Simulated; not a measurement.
Consider SiO2.

```cif
data_structure
_symmetry_space_group_name_H-M 'P 1'
_symmetry_Int_Tables_number 1
_cell_length_a 5.0837
_cell_length_b 5.0837
_cell_length_c 7.1009
_cell_angle_alpha 90.000
_cell_angle_beta 90.000
_cell_angle_gamma 90.000
_cell_volume 183.52
loop_
_atom_site_label
_atom_site_type_symbol
_atom_site_fract_x
_atom_site_fract_y
_atom_site_fract_z
_atom_site_occupancy
Si1 Si 0.29386 0.29386 0.00000 1
Si2 Si 0.20614 0.79386 0.25000 1
Si3 Si 0.70614 0.70614 0.50000 1
Si4 Si 0.79386 0.20614 0.75000 1
O1 O 0.24118 0.09345 0.17423 1
O2 O 0.40655 0.74118 0.42423 1
O3 O 0.75882 0.90655 0.67423 1
O4 O 0.59345 0.25882 0.92423 1
O5 O 0.74118 0.40655 0.57577 1
O6 O 0.90655 0.75882 0.32577 1
O7 O 0.25882 0.59345 0.07577 1
O8 O 0.09345 0.24118 0.82577 1
```

Space group P4₁2₁2.

Method: DFT PBE, scalar-relativistic, plane waves, PAW.

What can the converged valence pseudo-density and electron localisation function tell about the bonding?

Answer. Si–O (1.62 Å): ρ at the midpoint is about 1.2 e/Å³; the ELF peaks at about 0.85 between the atoms (a short, strongly polar bond).

Does the calculation give a band gap?

Answer. It is gapped, with a Kohn–Sham gap of 5.5 eV on the k-point mesh, an upper bound to the gap of this method.

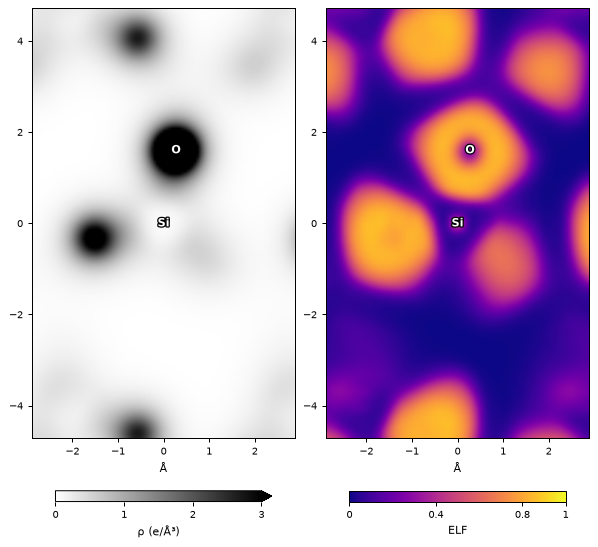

Computed valence pseudo-density and electron localisation function on the (101) plane of the conventional cell, in this order. Atoms just off the plane (Si, 0.4 Å away and O, 0.5 Å away) can leave unmarked features too.

The density is the valence pseudo-density of a PAW calculation; it isn't the true density close to the nuclei.

Time and hardware: a run of the PBE single point behind this (12 atoms in its input) took 39 s (wall time) on 4 threads of Intel Xeon at 2.7 GHz, with a peak memory of 1 GiB. Launch command: `dft run input.yaml --threads 4 --pin off --max-ram 10240MiB --backend cpu --events-out ev --progress --plain --runs-dir out`. The host was shared with other jobs. The program was a development build.
